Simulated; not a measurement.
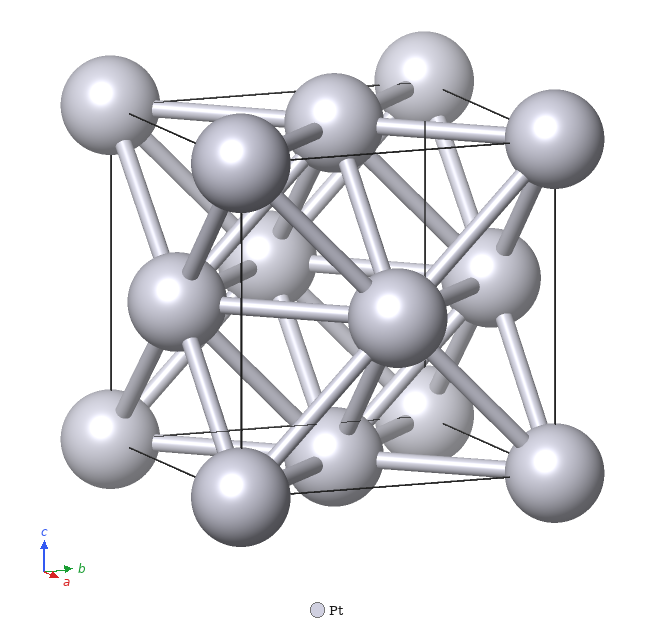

Drawn in the ball-and-stick manner and seen slightly off an axis. The outline marks the drawn cell (a repeat of the simulation cell).

Cell parameters: a = 3.92 Å, b = 3.92 Å, c = 3.92 Å, α = 90.00°, β = 90.00°, γ = 90.00°.

The bonds drawn are Pt–Pt up to 3.06 Å (cut-off distances).

### Determine the atoms per cell.

4 (platinum), counting shared atoms by their share.

### Describe the bonded network.

The bonds build a three-dimensional framework.

### What pseudo-symmetry does the cell have?

Strictly the space group is P4/nmm (No. 129, within 0.01 Å). It is a distorted form of a face-centred cubic structure, space group Fm-3m (No. 225) within 0.25 Å: face-centred cubic (Cu type).

The structure was taken from a measured structure from the Crystallography Open Database. The cell was then strained or its atoms displaced on purpose. The program was used for an electronic-structure calculation on it.

At this level of theory the run's own cell isn't at rest (compressed, at 12 GPa and force components up to 0.7 eV/Å), so its distances can differ from those at equilibrium, the more so the softer the solid.

The PBE single point behind this (2 atoms in its input) took 5.6 s (wall time) on 2 threads of Arm Neoverse V1, with a peak memory of 0.41 GiB. Launch command: `dft run input.yaml --threads 2 --pin off --max-ram 5120MiB --backend cpu --events-out ev --progress --plain --runs-dir out`. The host was shared, so the time is rough. The program was a development build.
